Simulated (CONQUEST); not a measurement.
## Run report: GaAgSe2, band-structure run

System: GaAgSe2 (16 atoms in the cell).
Method: Kohn-Sham DFT of a periodic cell, PBE with D2, PseudoDojo NC PBE, no spin polarisation (CONQUEST 1.3).

The structure derives from an entry of the Crystallography Open Database. It belongs to a series of runs on one base structure; here: volume scaled by 0.92.

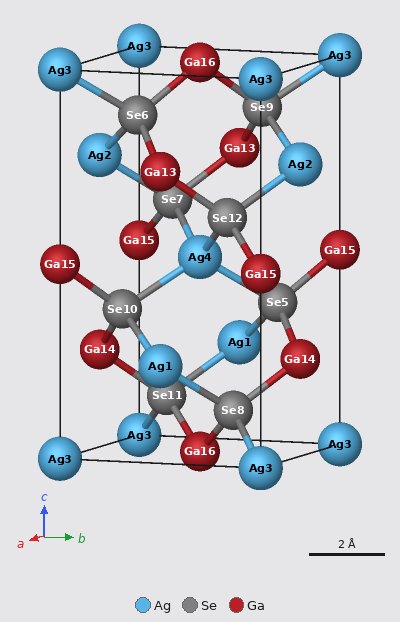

*The structure (ball-and-stick view of the cell of the calculation, seen slightly off an axis; atoms are numbered from 1 in the order of the input).*

**Input file**
```
IO.Title GaAgSe2
IO.Coordinates coords.dat
IO.FractionalAtomicCoords T
IO.Iprint 2
IO.Iprint_init 1
General.NumberOfSpecies 3
General.PseudopotentialType hamann
General.DFT_D2 T
AtomMove.TypeOfRun static
AtomMove.FullStress T
Grid.GridCutoff 80
DM.SolutionMethod diagon
Diag.MPMesh F
Diag.kT 0.00183747
minE.SCTolerance 1e-6
SC.MaxIters 100
minE.SelfConsistent F
General.LoadRho T
Diag.KspaceLines T
Diag.NumKptLines 9
Diag.NumKpts 10
IO.writeDOS T
%block ChemicalSpeciesLabel
1 107.870 Ag
2 78.960 Se
3 69.720 Ga
%endblock
%block Diag.KpointLines
0.000000 0.000000 0.000000
0.000000 0.500000 0.000000
0.000000 0.500000 0.000000
0.500000 0.500000 0.000000
0.500000 0.500000 0.000000
0.000000 0.000000 0.000000
0.000000 0.000000 0.000000
0.000000 0.000000 0.500000
0.000000 0.000000 0.500000
0.000000 0.500000 0.500000
0.000000 0.500000 0.500000
0.500000 0.500000 0.500000
0.500000 0.500000 0.500000
0.000000 0.000000 0.500000
0.000000 0.500000 0.000000
0.000000 0.500000 0.500000
0.500000 0.500000 0.000000
0.500000 0.500000 0.500000
%endblock
```

Run on 1 thread of Intel Xeon (Sapphire Rapids), 16 GiB of memory available, shared host.

Run as:
```bash
Conquest (self-consistent run, then this one in the same folder)
```

**Output**
```
Simulation cell dimensions:    11.0130 a0 x    11.0130 a0 x    20.0022 a0

      Atomic coordinates (a0)
         Atom         X         Y         Z  Species
            1    0.0000    5.5065    5.0005        1
            2    5.5065    0.0000   15.0016        1
            3    0.0000    0.0000    0.0000        1
            4    5.5065    5.5065   10.0011        1
            5    2.7533    8.6816    7.5008        2
            6    8.2598    3.1751   17.5019        2
            7    2.3315    2.7533   12.5013        2
            8    7.8380    8.2598    2.5003        2
            9    2.7533    7.8380   17.5019        2
           10    8.2598    2.3315    7.5008        2
           11    3.1751    2.7533    2.5003        2
           12    8.6816    8.2598   12.5013        2
           13    0.0000    5.5065   15.0016        3
           14    5.5065    0.0000    5.0005        3
           15    0.0000    0.0000   10.0011        3
           16    5.5065    5.5065    0.0000        3
    Using
        This calculation includes non-local pseudopotentials,
         with a maximum core radius of      8.05697590

    Job title: GaAgSe2
    Job to be run: static calculation

    Ground state search:
      Support functions represented with PAO basis
      1:1 PAO to SF mapping
      Non-spin-polarised electrons
      Solving for the K matrix using diagonalisation
      Using Fermi-Dirac smearing

    Integration grid size:     48 x   48 x   96

    Integration grid spacing:  0.229 a0 x 0.229 a0 x 0.208 a0

    Number of species:  3
    --------------------------------------------------------
    |   #  mass (au)  Charge (e)  SF Rad (a0)  NSF  Label  |
    --------------------------------------------------------
    |   1    107.870      19.000        7.571   19  Ag     |
    |   2     78.960      16.000        6.654   18  Se     |
    |   3     69.720      13.000        8.489   18  Ga     |
    --------------------------------------------------------

    The functional used will be GGA PBE96

           radial cut-off to be used is taken to be max PAO cut-off radius for this species:    7.333474

           greatest ang. mom. for making density from PAOs:  2

           radial cut-off to be used is taken to be max PAO cut-off radius for this species:    6.366323

           greatest ang. mom. for making density from PAOs:  2

           radial cut-off to be used is taken to be max PAO cut-off radius for this species:    8.056976

           greatest ang. mom. for making density from PAOs:  2
    Minimum blocs/proc is     3456. Maximum blocs/proc is     3456
    set_atom_dens: In set_atomic_density, electrons :     256.000000000000
 matrix_size & matrix_size_padH =          292         292

    Screened ion int: energy:   -1495.394564231289 Ha

          Harris-Foulkes Energy            :     -1896.032102089509408 Ha
          GroundState Energy (E-(1/2)TS)   :     -1896.032102142401527 Ha
          Free Energy (E-TS)               :     -1896.032102195293874 Ha
          DFT Total Energy                 :     -1895.952564142568463 Ha
          Total number of electrons        :       256.000209766418777
      | Number of electrons      =       256.000210
      |* band energy as 2Tr[K.H] =      -302.783775462387723 Ha
      |  screened ion-ion energy =     -1495.394564231288541 Ha
      |  Ha correction           =         4.761960149842714 Ha
      |  XC correction           =      -102.422896524695020 Ha
      | GS Energy as E-(1/2)TS   =     -1896.032102142401527 Ha
      | Free Energy as E-TS      =     -1896.032102195293874 Ha
      |* Harris-Foulkes energy   =     -1896.032102089509408 Ha
      |* DFT total energy        =     -1895.952564142568463 Ha
      |  estimated accuracy      =        -0.079537946940945 Ha
    get_E_and_F: Change in energy during last step of electronic optimisation:  0.00000E+00

    BIBLIOGRAPHY: Please consider citing the following references in the conquest.bib file

    CONQUEST:         Bowler2002pt, Miyazaki2004, Nakata2020
    Basis:            Bowler2019
    DM:               Bowler:2006xr
    Pseudopotentials: Hamann2013, Bowler2019
    XC functional:    Perdew1996
```

**File coords.dat**
```
   11.0130394619     0.0000000000     0.0000000000
    0.0000000000    11.0130394619     0.0000000000
    0.0000000000     0.0000000000    20.0021542461
16
  0.0000000000   0.5000000000   0.2500000000 1 T T T
  0.5000000000   0.0000000000   0.7500000000 1 T T T
  0.0000000000   0.0000000000   0.0000000000 1 T T T
  0.5000000000   0.5000000000   0.5000000000 1 T T T
  0.2500000000   0.7883000000   0.3750000000 2 T T T
  0.7500000000   0.2883000000   0.8750000000 2 T T T
  0.2117000000   0.2500000000   0.6250000000 2 T T T
  0.7117000000   0.7500000000   0.1250000000 2 T T T
  0.2500000000   0.7117000000   0.8750000000 2 T T T
  0.7500000000   0.2117000000   0.3750000000 2 T T T
  0.2883000000   0.2500000000   0.1250000000 2 T T T
  0.7883000000   0.7500000000   0.6250000000 2 T T T
  0.0000000000   0.5000000000   0.7500000000 3 T T T
  0.5000000000   0.0000000000   0.2500000000 3 T T T
  0.0000000000   0.0000000000   0.5000000000 3 T T T
  0.5000000000   0.5000000000   0.0000000000 3 T T T
```

**Summary**

- outcome: converged
- space group (tolerance 0.01 Å): I-42d (122)
- electrons treated: 256
- Fermi energy of the self-consistent step: −4.391 eV
- gap on the band path: 0.98 eV
- wall time: 45 s
- peak memory: 1.2 GiB
